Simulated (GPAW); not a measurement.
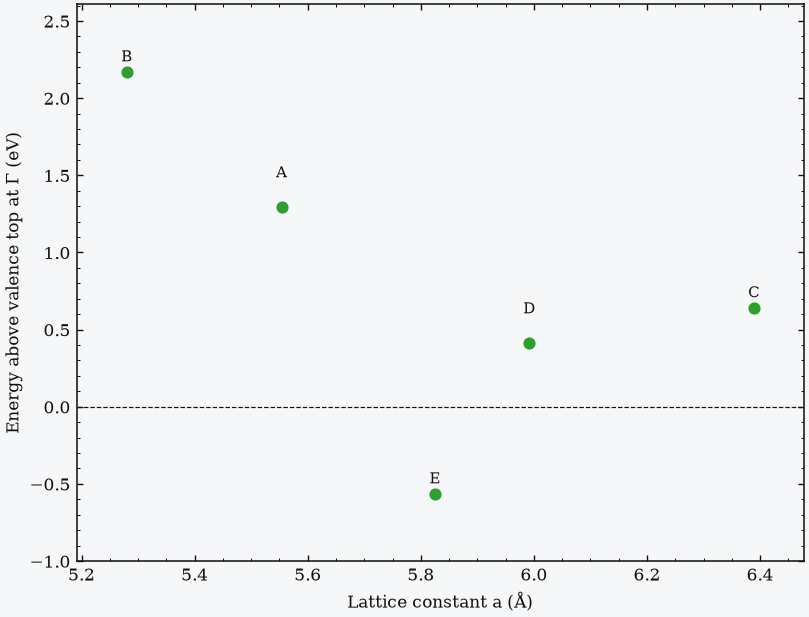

Lowest conduction level at Γ, counted from the valence-band top at Γ, for five zincblende crystals against the lattice constant, each in the cell that this method relaxed. A negative value at Γ means that the s-like level, then filled, lies under the p-like triplet: the bands are inverted and there is no gap. All by GPAW with LDA, without spin-orbit coupling, no moments; potentials: the program's PAW data sets (release 1.2.1) made for this functional.

Question: Which letter is which compound? They are CdTe, ZnSe, CdSe, HgS and ZnS.

Answer: A is ZnSe; B is ZnS; C is CdTe; D is CdSe; E is HgS.

Question: Does the value at Γ follow the lattice constant?

Answer: Loosely: it tends to fall by about 1.4 eV per Å (correlation −0.60). That rests on ZnS alone: without it the correlation is −0.16. More than one element changes from compound to compound, so size isn't the only cause. The lowest value is −0.56 eV (HgS) and the highest 2.17 eV (ZnS).

```
compound  a (Å)  k mesh  Γ (eV)
     ZnS  5.280   9×9×9    2.17
    ZnSe  5.554   8×8×8    1.30
     HgS  5.825   8×8×8   −0.56
    CdSe  5.992   8×8×8    0.41
    CdTe  6.389   7×7×7    0.64
```

Later steps reuse the first step's grids. Spin-orbit coupling is left out, which matters for Hg, Te and Se. LDA, GGA and most meta-GGA functionals understate gaps. The usual form of HgS is cinnabar. The usual form of CdSe is wurtzite, though both occur. Whether the bands of zincblende HgS are inverted is disputed; GW and measurements point to a positive gap.

Run times: 5 timed runs behind this (LDA cell relaxation; inputs of 2 atoms) needed 44 s to 2 min of wall time each (median 52 s), on one thread of Arm Neoverse V1 or Intel Xeon Platinum 8259CL (Skylake/Cascade Lake). The hosts were shared, so the times are rough.
